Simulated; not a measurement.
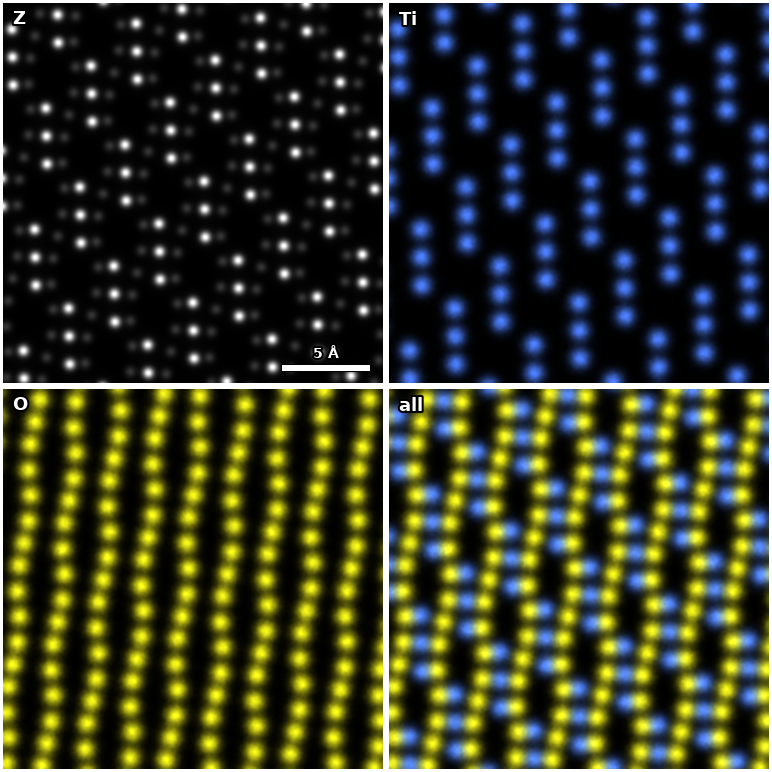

A crystal along [010]. Panel Z: Simulation: incoherent imaging, intensity Z^1.6 per atom, probe width 0.50 Å, thin sample. The probe carries 15 % of its weight in a tail 2.5 times as wide. The other panels are simulated element maps (the number of atoms of one element along the beam, blurred by 0.9 Å, with counting noise; each on its own scale, no channelling); the last overlays them.

Which columns does each element occupy?

The projected cell (5.06 × 7.06 Å, 110°) holds 16 columns: 10 of O and 6 of Ti. No column is shared by two of the mapped elements. The brightest columns of the Z-contrast image hold Ti.

The crystal is Ti$_{3}$O$_{5}$ (C2/c, No. 15). Structure used: the input geometry of a calculation.

Time and hardware: the run behind this (16 atoms in its input) took 3.5 s of wall time on 2 threads of Arm Neoverse V2, with a peak memory of 0.58 GiB. The host was shared, so the time is rough. The program was a development build.
